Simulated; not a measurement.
Structure data:

```
Sn O
1.0
     3.99909    0.00000    0.00000
     0.00000    3.99909    0.00000
     0.00000    0.00000   10.20417
Sn O
4 8
Direct
  0.00000 0.50000 0.25000
  0.00000 0.00000 0.00000
  0.50000 0.00000 0.75000
  0.50000 0.50000 0.50000
  0.50000 0.50000 0.29637
  0.00000 0.50000 0.45363
  0.00000 0.00000 0.20363
  0.00000 0.50000 0.04637
  0.00000 0.00000 0.79637
  0.50000 0.00000 0.95363
  0.50000 0.50000 0.70363
  0.50000 0.00000 0.54637
```

What crystal do these data define?

The structure is one of SnO₂. The atoms follow space group I4_1/amd (No. 141); the Bravais lattice is body-centred tetragonal. The arrangement is known as anatase. The cell has 12 atoms, namely 4 Sn, 8 O. Each Sn has six O at 2.05 to 2.08 Å. Around each O lie three Sn at 2.05 to 2.08 Å. The bonds build a three-dimensional framework.

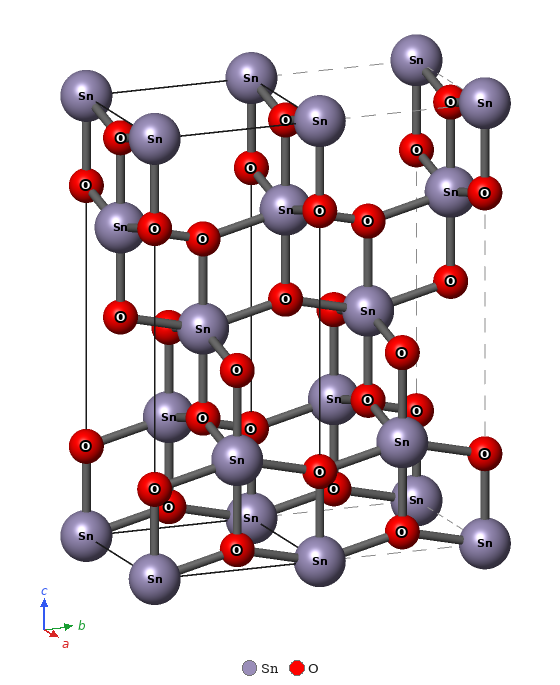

An orthographic ball-and-stick view of the structure, slightly off an axis. 1×2×1 cells are drawn; the solid outline is the conventional unit cell. Colours: tin purple, oxygen red.

Starting structure: a structure listed in the Materials Project. What is shown is the relaxed result from the program, DFT r2SCAN, scalar-relativistic, plane waves, PAW.

A run of the r2SCAN cell relaxation behind this (6 atoms in its input) needed 65 s of wall time on one thread of Intel Xeon 6975P-C (Granite Rapids), with a peak memory of 0.76 GiB. Launch command: `dft run input.yaml --threads 1 --pin off --max-ram 2560MiB --backend cpu --events-out ev --progress --plain --runs-dir out`. The host was shared with other jobs. The program was a development build.
